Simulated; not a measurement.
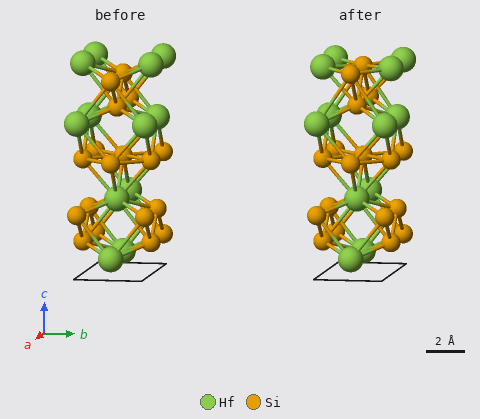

The structure of a slab of composition Hf$_{2}$Si$_{3}$ (cut from the Cmcm phase) before (left) and after (right) a constrained relaxation, at one scale.

A ball-and-stick model of the 2 × 1 repeat of the cell, outlined in the plane, without the vacuum, seen slightly off an axis.

Case: clean slab, lower half held. The slab is the (0 1 0) face of HfSi2. 4 atoms are held fixed.

The calculation used DFT PBEsol, scalar-relativistic, plane waves, PAW.

The input:
```yaml
crystal:
  lattice:
    - [3.6361020298, 0.0, 0.0]
    - [0.0, 3.6500013851, 0.0]
    - [0.0, 0.0, 27.1762398106]
  atoms:
    - { symbol: Hf, position: [0.75, 0.5, 0.3127732188] }
    - { symbol: Si, position: [0.25, 0.0, 0.3389092554] }
    - { symbol: Si, position: [0.75, 0.0, 0.3971653613] }
    - { symbol: Hf, position: [0.25, 0.5, 0.4233013979] }
    - { symbol: Si, position: [0.25, 0.0, 0.4998841432] }
    - { symbol: Si, position: [0.75, 0.5, 0.5001158568] }
    - { symbol: Hf, position: [0.75, 0.0, 0.5766986021] }
    - { symbol: Si, position: [0.25, 0.5, 0.6028346387] }
    - { symbol: Si, position: [0.75, 0.5, 0.6610907446] }
    - { symbol: Hf, position: [0.25, 0.0, 0.6872267812] }
basis:
  ecutwfc: 420
kpoints:
  mp_grid: { grid: [8, 8, 1] }
hamiltonian:
  xc: pbesol
scf:
  occupations: { method: gaussian, width: 0.1 }
output:
  forces: true
  eigenvalues: true
relax:
  adjacent_minimum: "off"
  f_tol: 0.03
  max_steps: 70
  constraints: [{ sites: [0, 1, 2, 3] }]
efield:
  axis: 3
  dipole_correction: true
  ramp_width: 0.04
```

Launched with:
```bash
dft run input.yaml --threads 2 --pin off --max-ram 5120MiB --backend cpu --events-out ev --progress --plain --runs-dir out
```

### Describe what moved and what it gained.

The atom that moves furthest is Si9 (0.40 Å along the normal (+c)). By element the largest moves are Si 0.40 Å, Hf 0.19 Å. The cell stays as it was. Among the contacts that change: Hf7–Si9 2.931 → 3.253 Å, Si8–Hf10 2.931 → 2.701 Å, Si8–Si9 2.411 → 2.610 Å, Hf7–Hf10 3.511 → 3.347 Å. Among the angles between lasting bonds that change: Si9–Hf10–Si9 149.2° → 174.8°, Si8–Hf10–Si9 102.5° → 116.4°, Si8–Hf10–Si8 77.0° → 85.0°. The energy falls by 0.266 eV per cell of the calculation in 5 accepted moves (7 points after the start). Largest force component left free by the constraints: 1.2 eV/Å at the start, 0.014 eV/Å at the end. The line search rejected the trial step at point 4 of the run, counted from 0. 1 step only repeated the SCF at the same geometry.

A run of the PBEsol relaxation behind this (10 atoms in its input) took 4.6 min of wall time on 2 threads of Arm Neoverse V2, with a peak memory of 0.91 GiB. The host was shared, so the time is rough. The program was a development build.
